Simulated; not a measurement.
# Geometry relaxation, with input and output: Li8Nb7O24 (part 1 of 3)

The run: geometry relaxation of Li8Nb7O24 (defect cell, 39 atoms in the cell). Method and program: DFT PBE, scalar-relativistic, plane waves, PAW, spin-polarised.

The structure derives from an entry of the Crystallography Open Database. The run did not end well.

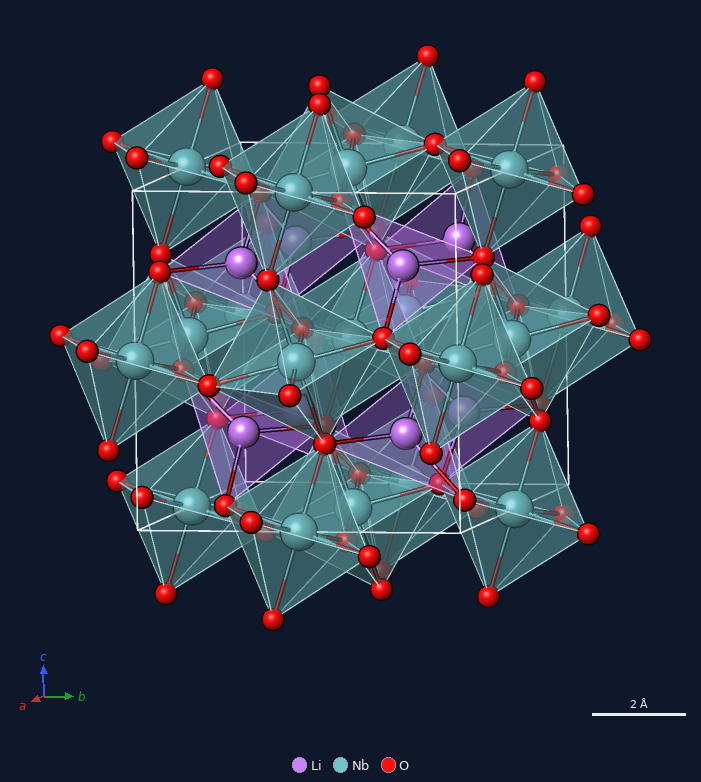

The input geometry (polyhedral view of the cell of the calculation, seen slightly off an axis; polyhedra are completed across the faces of the cell). An atom can appear more than once, as a periodic image.

## Outcome

- outcome: not converged
- hardware: 4 threads of Arm Neoverse V2, 24 GiB of memory available, shared host
- wall time: 32 min (CPU time 2.1 h)
- peak memory: 2.6 GiB

The run did not converge: “geometry relaxation did not converge after 30 steps: max|allowed force component| = 7.08e-2 eV/Å (threshold 5.0e-2). Raise `relax.max_steps` over both its present limit and 30, loosen `relax.f_tol`, or start from a geometry closer to equilibrium …” Its last values aren't those of a finished run.

## The input
```yaml
crystal:
  lattice:
    - [-5.1378, -2.96631, 4.499567]
    - [5.1378, -2.96631, 4.499567]
    - [0.0, 5.93262, 4.499567]
  atoms:
    - { symbol: Li, position: [0.25, 0.25, 0.25] }
    - { symbol: Li, position: [0.7449498617, 0.7502304558, 0.2550499561] }
    - { symbol: Li, position: [0.744179357, 0.2474136526, 0.7537549826] }
    - { symbol: Li, position: [0.2418407464, 0.7541915506, 0.7571790799] }
    - { symbol: Li, position: [0.7539029823, 0.2491643163, 0.2559637086] }
    - { symbol: Li, position: [0.2438710392, 0.7608137845, 0.2470772216] }
    - { symbol: Li, position: [0.248175279, 0.2494392354, 0.7443657209] }
    - { symbol: Li, position: [0.75, 0.75, 0.75] }
    - { symbol: Nb, position: [0.5, 0.5, 0.0] }
    - { symbol: Nb, position: [0.5, 0.0, 0.5] }
    - { symbol: Nb, position: [0.0, 0.5, 0.5] }
    - { symbol: Nb, position: [0.5, 0.0, 0.0] }
    - { symbol: Nb, position: [0.0, 0.5, 0.0] }
    - { symbol: Nb, position: [0.0, 0.0, 0.5] }
    - { symbol: Nb, position: [0.5, 0.5, 0.5] }
    - { symbol: O, position: [0.562825, 0.437175, 0.25] }
    - { symbol: O, position: [0.0698290812, 0.9373447725, 0.2447166009], spin: 0.5 }
    - { symbol: O, position: [0.062825, 0.437175, 0.75] }
    - { symbol: O, position: [0.562825, 0.937175, 0.75] }
    - { symbol: O, position: [0.75, 0.062825, 0.437175] }
    - { symbol: O, position: [0.25, 0.562825, 0.437175] }
    - { symbol: O, position: [0.2445845503, 0.067204905, 0.9473339973], spin: 0.5 }
    - { symbol: O, position: [0.75, 0.562825, 0.937175] }
    - { symbol: O, position: [0.9396087497, 0.2533714884, 0.0658798323], spin: 0.5 }
    - { symbol: O, position: [0.437175, 0.75, 0.062825] }
    - { symbol: O, position: [0.437175, 0.25, 0.562825] }
    - { symbol: O, position: [0.937175, 0.75, 0.562825] }
    - { symbol: O, position: [0.25, 0.437175, 0.062825] }
    - { symbol: O, position: [0.7550746639, 0.9327607939, 0.0616951459], spin: 0.5 }
    - { symbol: O, position: [0.75, 0.437175, 0.562825] }
    - { symbol: O, position: [0.25, 0.937175, 0.562825] }
    - { symbol: O, position: [0.437175, 0.062825, 0.25] }
    - { symbol: O, position: [0.937175, 0.562825, 0.25] }
    - { symbol: O, position: [0.9340676019, 0.0581738416, 0.75186237], spin: 0.5 }
    - { symbol: O, position: [0.437175, 0.562825, 0.75] }
    - { symbol: O, position: [0.062825, 0.25, 0.437175] }
    - { symbol: O, position: [0.562825, 0.75, 0.437175] }
    - { symbol: O, position: [0.562825, 0.25, 0.937175] }
    - { symbol: O, position: [0.0675730406, 0.7400501944, 0.9385256702], spin: 0.5 }
magnetization:
  spin_polarized: true
basis:
  ecutwfc: 420
  fft_grid_basis: typed
kpoints:
  mp_grid: { grid: [3, 3, 3] }
hamiltonian:
  xc: pbe
  pseudopotentials: { kind: paw }
scf:
  occupations: { method: gaussian, width: 0.05 }
output:
  forces: true
  stress: false
  eigenvalues: false
  bader: false
  write_density: false
  volumetric_format: npy
  populations: true
relax:
  adjacent_minimum: "off"
  max_steps: 30
  f_tol: 0.05
```

Launch command:
```bash
dft run input.yaml --threads 4 --pin off --max-ram 10240MiB --backend cpu --events-out ev --progress --plain --runs-dir out
```

## The program's output
```
settings of this run that can trade accuracy for cost: output.eigenvalues: false. Do not mix this run's numbers with those of runs without the same settings; the input reference describes each key
Engine: dft, aarch64-unknown-linux-gnu
Pseudopotentials: kind: paw
Pseudopotential: Li, paw, valence charge 3, recommended cutoff 420 eV (normal), Li.paw
Pseudopotential: Nb, paw, valence charge 13, recommended cutoff 420 eV (normal), Nb.paw
Pseudopotential: O, paw, valence charge 6, recommended cutoff 420 eV (normal), O.paw
Functional definition: PBE
  parameter kappa = 0.804
  parameter beta = 0.06672455060314922
  exchange = pbe_x(kappa = kappa, mu = beta*pi^2/3)
  correlation = pbe_c(beta = beta)
Crystal: 39 atoms, lattice volume = 411.449 Å³
Basis set: ecut = 420 eV, 8037 PW (Γ), exchange–correlation on 100×100×100 points (8 copies of the dense FFT grid, shifted against one another)
Bands: 170, of which v1, the nominal top of the filled ones, is band 130 counted from 1 (129 counted from 0)
Symmetry: 1 space group operations
Space group: P1 (ITA 1), of the structure as read, at distance tolerance 7.4e-5 Å
Magnetic group: BNS 1.1 (UNI 1), of the structure as read, at distance tolerance 7.4e-5 Å
k-points: 14 of 27 (time reversal used)
Non-local potential: Li, projectors of the file, l = 0: 3, l = 1: 2, l = 2: 1
Non-local potential: Nb, projectors of the file, l = 0: 3, l = 1: 2, l = 2: 2, l = 3: 1
Non-local potential: O, projectors of the file, l = 0: 2, l = 1: 2, l = 2: 1
PAW form: soft (Blöchl's): semilocal exchange-correlation on the pseudo side does not see the compensation charge
PAW one-centre angular grid: Li, 110 points (default); XC on 64 Gauss nodes
PAW one-centre angular grid: Nb, 590 points (default); XC on 64 Gauss nodes
PAW one-centre angular grid: O, 110 points (default); XC on 64 Gauss nodes
Initial density: superposition of atomic densities (chi_scale 0.1, normalization cell, long waves kept (reshape's long-wave potential 0.38 eV rms))
Starting moments: Σ|m| = 3 μB on 6 of 39 sites
Initial wavefunctions: pseudopotential atomic-orbital guess
Functional: x = pbe(κ = 0.804, μ = 0.2195149727645171), c = pbe(β = 0.06672455060314922)
SCF iter   1: F=—  HF=-47154.409456 eV  |F-HF|=—  |Δ(HF+E_count)|=         —  Δρ=5.47e-2 (↑5.03e-2 ↓5.47e-2)  dr2=5.15e1  dr2_m=2.23e-1  M=3.425 μB ∫|m|=3.644 μB  β_m=0.30  ethr=3.10e-3  ⟨swp⟩=5.3  Hψ=16284  notcnv=0  defer=539
Mixer restart at iter 1: flushing history
preconditioner: auto → Kerker (q_TF=auto, 2.526 Å⁻¹)  [metal: Δε(μ)=0.006 eV  Ē_g=12.435 eV  σ=0.050 eV  W_gap=0.06  n_scr=98 (ndim 8)  ℏωp=25.0 eV  f_vac=0.000  D(μ)=15.43/eV (n_scr^D=122)]
spin=Collinear: Kerker preconditioning applied to the charge; magnetization (m = ρ↑ − ρ↓) channel mixes plain (no charge-response kernel on spin).
SCF iter   2: F=—  HF=-47145.877383 eV  |F-HF|=—  |Δ(HF+E_count)|=    8.53e0  Δρ=3.15e-2 (↑2.64e-2 ↓3.15e-2)  dr2=1.69e1  dr2_m=3.68e-1  M=4.146 μB ∫|m|=4.312 μB  β_m=0.44  ethr=3.10e-3  ⟨swp⟩=2.6  Hψ=8020  notcnv=0  defer=927
SCF iter   3: F=—  HF=-47144.606780 eV  |F-HF|=—  |Δ(HF+E_count)|=    1.27e0  Δρ=1.68e-2 (↑1.68e-2 ↓1.53e-2)  dr2=3.88e0  dr2_m=2.88e-1  M=5.000 μB ∫|m|=5.207 μB  β_m=0.72  ethr=3.10e-3  ⟨swp⟩=2.9  Hψ=8173  notcnv=0  defer=935
SCF iter   4: F=—  HF=-47145.620823 eV  |F-HF|=—  |Δ(HF+E_count)|=    1.01e0  Δρ=5.59e-3 (↑5.59e-3 ↓3.87e-3)  dr2=4.29e-1  dr2_m=3.27e-2  M=5.000 μB ∫|m|=5.519 μB  β_m=0.73  ethr=1.50e-3  ⟨swp⟩=2.5  Hψ=7947  notcnv=0  defer=940
SCF iter   5: F=—  HF=-47145.622117 eV  |F-HF|=—  |Δ(HF+E_count)|=   1.29e-3  Δρ=2.61e-3 (↑2.50e-3 ↓2.61e-3)  dr2=2.03e-1  dr2_m=1.23e-2  M=5.000 μB ∫|m|=5.545 μB  β_m=0.87  ethr=1.65e-4  ⟨swp⟩=2.0  Hψ=5241  notcnv=0  defer=940
SCF iter   6: F=—  HF=-47145.620446 eV  |F-HF|=—  |Δ(HF+E_count)|=         —  Δρ=2.59e-3 (↑1.88e-3 ↓2.59e-3)  dr2=1.09e-1  dr2_m=2.85e-3  M=5.000 μB ∫|m|=5.557 μB  β_m=0.87  ethr=7.85e-5  ⟨swp⟩=2.0  Hψ=6735  notcnv=0  defer=940
Mixer restart at iter 6: flushing history
SCF iter   7: F=—  HF=-47145.619230 eV  |F-HF|=—  |Δ(HF+E_count)|=   1.22e-3  Δρ=2.61e-3 (↑1.91e-3 ↓2.61e-3)  dr2=9.46e-2  dr2_m=1.44e-3  M=5.000 μB ∫|m|=5.551 μB  β_m=0.69  ethr=4.20e-5  ⟨swp⟩=2.2  Hψ=7716  notcnv=0  defer=934
SCF iter   8: F=—  HF=-47145.607149 eV  |F-HF|=—  |Δ(HF+E_count)|=   1.21e-2  Δρ=7.03e-4 (↑5.35e-4 ↓7.03e-4)  dr2=2.66e-2  dr2_m=2.62e-4  M=5.000 μB ∫|m|=5.551 μB  β_m=0.84  ethr=3.65e-5  ⟨swp⟩=2.2  Hψ=7132  notcnv=0  defer=923
SCF iter   9: F=—  HF=-47145.605538 eV  |F-HF|=—  |Δ(HF+E_count)|=   1.61e-3  Δρ=9.28e-4 (↑6.33e-4 ↓9.28e-4)  dr2=1.16e-2  dr2_m=3.71e-4  M=5.000 μB ∫|m|=5.549 μB  β_m=0.73  ethr=1.03e-5  ⟨swp⟩=2.0  Hψ=6508  notcnv=0  defer=925
SCF iter  10: F=—  HF=-47145.603981 eV  |F-HF|=—  |Δ(HF+E_count)|=   1.56e-3  Δρ=4.09e-4 (↑2.94e-4 ↓4.09e-4)  dr2=2.44e-3  dr2_m=1.78e-4  M=5.000 μB ∫|m|=5.549 μB  β_m=0.80  ethr=4.49e-6  ⟨swp⟩=2.0  Hψ=6795  notcnv=0  defer=926
SCF iter  11: F=—  HF=-47145.603569 eV  |F-HF|=—  |Δ(HF+E_count)|=   4.11e-4  Δρ=2.23e-4 (↑1.48e-4 ↓2.23e-4)  dr2=5.38e-4  dr2_m=4.83e-5  M=5.000 μB ∫|m|=5.551 μB  β_m=0.83  ethr=9.43e-7  ⟨swp⟩=2.0  Hψ=6655  notcnv=0  defer=928
SCF iter  12: F=—  HF=-47145.603625 eV  |F-HF|=—  |Δ(HF+E_count)|=   5.61e-5  Δρ=1.96e-4 (↑1.14e-4 ↓1.96e-4)  dr2=2.77e-4  dr2_m=3.02e-5  M=5.000 μB ∫|m|=5.552 μB  β_m=0.74  ethr=2.08e-7  ⟨swp⟩=2.0  Hψ=6907  notcnv=0  defer=928
SCF iter  13: F=—  HF=-47145.603628 eV  |F-HF|=—  |Δ(HF+E_count)|=   2.76e-6  Δρ=7.19e-5 (↑3.36e-5 ↓7.19e-5)  dr2=2.88e-5  dr2_m=6.60e-6  M=5.000 μB ∫|m|=5.552 μB  β_m=0.86  ethr=1.07e-7  ⟨swp⟩=2.0  Hψ=6817  notcnv=0  defer=928
SCF iter  14: F=-47145.603611 eV  HF=-47145.603635 eV  |F-HF|=2.34e-5  |Δ(HF+E_count)|=   6.78e-6  Δρ=6.12e-5 (↑2.12e-5 ↓6.12e-5)  dr2=2.82e-5  dr2_m=2.50e-6  M=5.000 μB ∫|m|=5.553 μB  ethr=1.11e-8  ⟨swp⟩=1.0  Hψ=11986  notcnv=0
SCF 1 converged in 14 iterations: F = -47145.603611 eV  dr2 = 2.82e-5
  greatest PAW one-centre occupation: 1.000 electrons in one spin orbital (limit 2), on the Li atom at site 5 (counted from 0), in its partial waves of l = 0
relax step   1: F+E_penalty+E_count = -47145.60361139 eV  Δ(F+E_penalty+E_count) = +0.000e0 eV  max|allowed force component| = 7.828e-1 eV/Å  Δτ_max = 0.0000 Å  (14 SCF iters, dr2 threshold 6.25e-5 eV, accepted)
Initial density: handed on by an earlier stage of this run
Starting moments: Σ|m| = 3 μB on 6 of 39 sites; this step starts from the density that it was given
Initial wavefunctions: those handed on with the density
iter 1 solved again at ethr=3.58e-5 eV; its pass at ethr=3.10e-3 eV (dr2=9.27e-2 eV) is discarded
SCF iter   1: F=—  HF=-47145.846476 eV  |F-HF|=—  |Δ(HF+E_count)|=         —  Δρ=5.06e-3 (↑2.40e-3 ↓5.06e-3)  dr2=9.50e-2  dr2_m=2.96e-2  M=5.000 μB ∫|m|=5.531 μB  β_m=0.65  ethr=3.58e-5  ⟨swp⟩=1.2  Hψ=12260  notcnv=0  defer=931
preconditioner: auto → Kerker (q_TF=auto, 2.342 Å⁻¹)  [metal: Δε(μ)=0.006 eV  Ē_g=11.817 eV  σ=0.050 eV  W_gap=0.07  n_scr=86 (ndim 8)  ℏωp=25.0 eV  f_vac=0.008  D(μ)=16.68/eV (n_scr^D=134)]
spin=Collinear: Kerker preconditioning applied to the charge; magnetization (m = ρ↑ − ρ↓) channel mixes plain (no charge-response kernel on spin).
SCF iter   2: F=—  HF=-47145.876770 eV  |F-HF|=—  |Δ(HF+E_count)|=   3.03e-2  Δρ=2.20e-3 (↑1.40e-3 ↓2.20e-3)  dr2=3.05e-2  dr2_m=6.51e-3  M=5.000 μB ∫|m|=5.541 μB  β_m=0.64  ethr=3.58e-5  ⟨swp⟩=2.0  Hψ=7131  notcnv=0  defer=931
SCF iter   3: F=—  HF=-47145.879572 eV  |F-HF|=—  |Δ(HF+E_count)|=         —  Δρ=1.05e-3 (↑6.34e-4 ↓1.05e-3)  dr2=1.52e-2  dr2_m=1.00e-3  M=5.000 μB ∫|m|=5.556 μB  β_m=0.64  ethr=1.18e-5  ⟨swp⟩=2.1  Hψ=6914  notcnv=0  defer=931
Mixer restart at iter 3: flushing history
SCF iter   4: F=—  HF=-47145.878695 eV  |F-HF|=—  |Δ(HF+E_count)|=   8.77e-4  Δρ=5.51e-4 (↑3.93e-4 ↓5.51e-4)  dr2=6.06e-3  dr2_m=2.77e-4  M=5.000 μB ∫|m|=5.560 μB  β_m=0.74  ethr=5.88e-6  ⟨swp⟩=2.0  Hψ=6584  notcnv=0  defer=931
SCF iter   5: F=—  HF=-47145.878251 eV  |F-HF|=—  |Δ(HF+E_count)|=   4.44e-4  Δρ=3.68e-4 (↑2.91e-4 ↓3.68e-4)  dr2=3.28e-3  dr2_m=8.04e-5  M=5.000 μB ∫|m|=5.562 μB  β_m=0.75  ethr=2.34e-6  ⟨swp⟩=2.0  Hψ=6793  notcnv=0  defer=931
SCF iter   6: F=—  HF=-47145.877877 eV  |F-HF|=—  |Δ(HF+E_count)|=   3.74e-4  Δρ=2.36e-4 (↑1.54e-4 ↓2.36e-4)  dr2=5.73e-4  dr2_m=7.23e-5  M=5.000 μB ∫|m|=5.563 μB  β_m=0.87  ethr=1.27e-6  ⟨swp⟩=2.0  Hψ=6782  notcnv=0  defer=931
SCF iter   7: F=—  HF=-47145.877878 eV  |F-HF|=—  |Δ(HF+E_count)|=   1.05e-6  Δρ=1.16e-4 (↑8.19e-5 ↓1.16e-4)  dr2=1.71e-4  dr2_m=1.31e-5  M=5.000 μB ∫|m|=5.562 μB  β_m=0.91  ethr=2.21e-7  ⟨swp⟩=2.0  Hψ=7029  notcnv=0  defer=931
SCF iter   8: F=—  HF=-47145.877892 eV  |F-HF|=—  |Δ(HF+E_count)|=   1.39e-5  Δρ=7.28e-5 (↑4.77e-5 ↓7.28e-5)  dr2=4.91e-5  dr2_m=8.03e-6  M=5.000 μB ∫|m|=5.561 μB  β_m=0.96  ethr=6.59e-8  ⟨swp⟩=2.0  Hψ=7212  notcnv=0  defer=931
SCF iter   9: F=—  HF=-47145.877893 eV  |F-HF|=—  |Δ(HF+E_count)|=   1.54e-6  Δρ=4.92e-5 (↑3.65e-5 ↓4.92e-5)  dr2=2.58e-5  dr2_m=1.16e-6  M=5.000 μB ∫|m|=5.560 μB  β_m=0.91  ethr=1.90e-8  ⟨swp⟩=2.0  Hψ=7224  notcnv=0  defer=931
SCF iter  10: F=—  HF=-47145.877893 eV  |F-HF|=—  |Δ(HF+E_count)|=   1.12e-7  Δρ=7.98e-5 (↑2.24e-5 ↓7.98e-5)  dr2=4.20e-5  dr2_m=5.45e-6  M=5.000 μB ∫|m|=5.560 μB  β_m=0.84  ethr=9.97e-9  ⟨swp⟩=2.0  Hψ=7264  notcnv=0  defer=931
SCF iter  11: F=-47145.877862 eV  HF=-47145.877892 eV  |F-HF|=2.98e-5  |Δ(HF+E_count)|=   1.06e-6  Δρ=6.87e-5 (↑1.09e-5 ↓6.87e-5)  dr2=3.37e-5  dr2_m=3.73e-6  M=5.000 μB ∫|m|=5.560 μB  ethr=9.97e-9  ⟨swp⟩=1.4  Hψ=9681  notcnv=0
SCF 2 converged in 11 iterations: F = -47145.877862 eV  dr2 = 3.37e-5
relax step   2: F+E_penalty+E_count = -47145.87786231 eV  Δ(F+E_penalty+E_count) = -2.743e-1 eV  max|allowed force component| = 4.235e-1 eV/Å  Δτ_max = 0.0663 Å  (11 SCF iters, dr2 threshold 3.83e-5 eV, accepted)
[... from here on the SCF iterations and repeated set-up lines of each step are left out, up to the last step ...]
SCF 3 converged in 12 iterations: F = -47146.201669 eV  dr2 = 4.12e-6
relax step   3: F+E_penalty+E_count = -47146.20166909 eV  Δ(F+E_penalty+E_count) = -3.238e-1 eV  max|allowed force component| = 3.474e-1 eV/Å  Δτ_max = 0.1950 Å  (12 SCF iters, dr2 threshold 1.12e-5 eV, accepted)
SCF 4 converged in 10 iterations: F = -47146.443869 eV  dr2 = 1.87e-5
relax step   4: F+E_penalty+E_count = -47146.44386912 eV  Δ(F+E_penalty+E_count) = -2.422e-1 eV  max|allowed force component| = 4.120e-1 eV/Å  Δτ_max = 0.1953 Å  (10 SCF iters, dr2 threshold 3.53e-5 eV, accepted)
SCF 5 converged in 10 iterations: F = -47146.683765 eV  dr2 = 5.92e-5
relax step   5: F+E_penalty+E_count = -47146.68376470 eV  Δ(F+E_penalty+E_count) = -2.399e-1 eV  max|allowed force component| = 3.769e-1 eV/Å  Δτ_max = 0.1951 Å  (10 SCF iters, dr2 threshold 1.00e-4 eV, accepted)
SCF 6 converged in 10 iterations: F = -47146.894146 eV  dr2 = 2.13e-5
relax step   6: F+E_penalty+E_count = -47146.89414555 eV  Δ(F+E_penalty+E_count) = -2.104e-1 eV  max|allowed force component| = 2.631e-1 eV/Å  Δτ_max = 0.1965 Å  (10 SCF iters, dr2 threshold 1.00e-4 eV, accepted)
SCF 7 converged in 9 iterations: F = -47147.002025 eV  dr2 = 3.25e-5
relax step   7: F+E_penalty+E_count = -47147.00202469 eV  Δ(F+E_penalty+E_count) = -1.079e-1 eV  max|allowed force component| = 2.955e-1 eV/Å  Δτ_max = 0.2000 Å  (9 SCF iters, dr2 threshold 3.37e-5 eV, accepted)
SCF 8 converged in 10 iterations: F = -47147.025882 eV  dr2 = 5.70e-6
```
